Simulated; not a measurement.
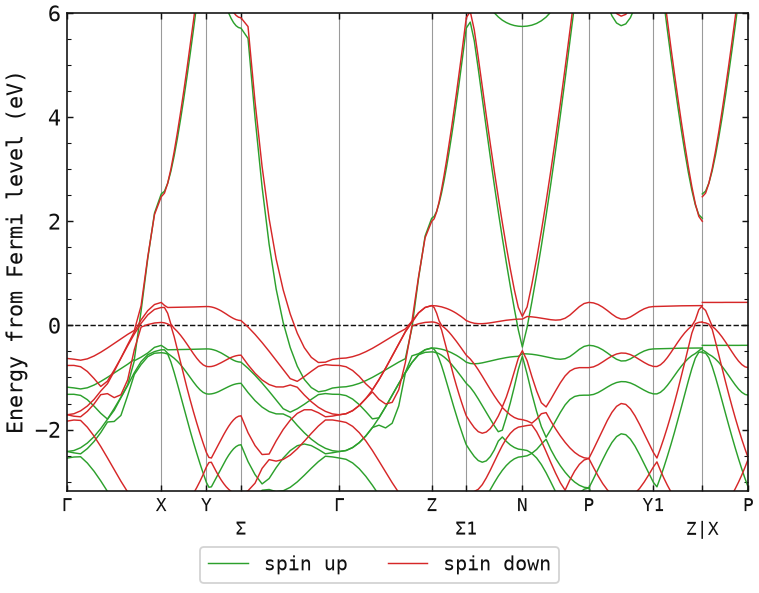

Band structure. Energies are counted from the Fermi level.

Question: Which system does the plot belong to?
A. NbPd2, space group Immm, 3 atoms in the primitive cell (a = 4.87 Å, b = 4.87 Å, c = 4.87 Å, α = 146.15°, β = 132.21°, γ = 59.84°); PBEsol+SOC
B. fcc Hf, space group Fm-3m (No. 225), 1 atom in the primitive cell (cubic a = 4.440 Å); revPBE
C. Ni, space group I4/mmm, 1 atom in the primitive cell (a = 2.457 Å, c = 3.545 Å (tetragonal axes)); PBE

Answer: C. A metal: bands cross the Fermi level along this path. A body-centred tetragonal lattice: the path Γ–X–Y–Σ–Γ–Z–Σ1–N–P–Y1–Z|X–P runs through the special points of its Brillouin zone.

Level of theory: PBE, built-in PAW, collinear spin, ferromagnetic start, no spin-orbit coupling, 11×11×11 k mesh, 420 eV cutoff, Fermi-Dirac smearing of 0.05 eV.

The run ends ferromagnetic, with 0.58 μB a cell. The k mesh is thin for a metal, so its Fermi level is uncertain. The cell is under a strain of +2 % (uniaxial). The cell is at 3 GPa in this functional. In reduced coordinates of the cell that was run, X is (−0.5, 0, −0.5), Y is (−0.5, −0.24, −0.74), Σ is (−0.37, −0.37, −0.74), Z is (0.5, 0.5, 0), Σ1 is (0.37, 0.37, −0.26), N is (0, 0, −0.5), P is (−0.25, 0.25, −0.5) and Y1 is (0.24, 0.5, −0.26).

Wall-clock times: revPBE band structure, 1.3 s on 2 threads of Arm Neoverse V2; PBE band structure, 1.9 s on 2 threads of Intel Xeon 6975P-C (Granite Rapids); PBEsol band structure with spin-orbit coupling (3 atoms), 58 s on 2 threads of Intel Xeon Platinum 8375C (Ice Lake). This isn't a like-for-like benchmark. The hosts were shared, and the program was a development build.
